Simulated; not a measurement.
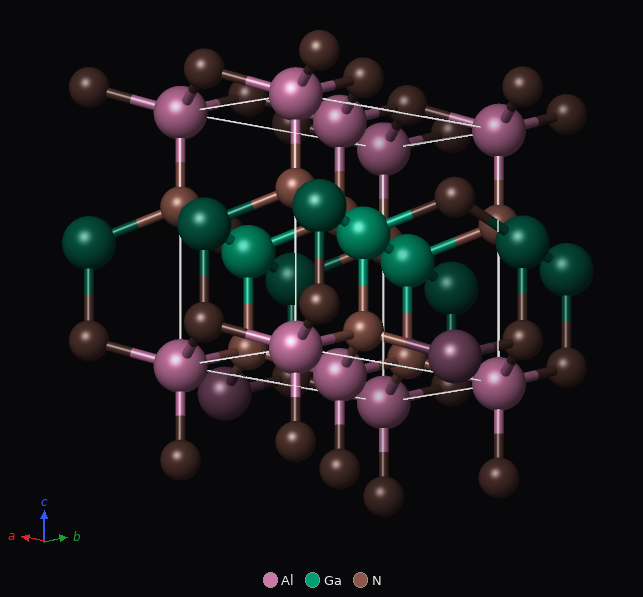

View from a general direction, drawn as a ball-and-stick model. The wireframe shows the conventional unit cell. Bonded atoms from the next cells complete the picture, in fainter colours. Cell: a = 5.856 Å, b = 3.145 Å, c = 5.097 Å, α = 90.00°, β = 90.00°, γ = 90.00°.

Describe the arrangement of the atoms.

The formula is AlGaN₂. It belongs to space group Cm (No. 8) and has a base-centred monoclinic lattice. Cell content 2 Al, 2 Ga, 4 N; Z = 2. Al is surrounded by four N in a distorted tetrahedral arrangement at about 1.9 to 2.0 Å. Ga is coordinated by four N in a tetrahedral arrangement at about 2.0 to 2.1 Å. N takes two kinds of site: 2a with three Al and one Ga in a tetrahedral arrangement (about 1.9 to 2.0 Å to Al, 2.0 Å to Ga); 2a with three Ga and one Al in a distorted tetrahedral arrangement (about 2.0 to 2.1 Å to Ga, 1.9 Å to Al). The bonds build a three-dimensional framework.

The cell started as a structure listed in the Materials Project. The cell was then strained or its atoms displaced on purpose. It went into a calculation with the program.

At this level of theory the run's own cell isn't at rest (stretched, at -12 GPa), so its distances can differ from those at equilibrium, the more so the softer the solid.

Time and hardware: the r2SCAN single point behind this (4 atoms in its input) took 76 s of wall time on one thread of Intel Xeon at 2.5 GHz (Skylake/Cascade Lake), with a peak memory of 0.66 GiB. The command was `dft run input.yaml --threads 1 --pin off --max-ram 2560MiB --backend cpu --events-out ev --progress --plain --runs-dir out`. The host was shared, so the time is rough. The program was a development build.
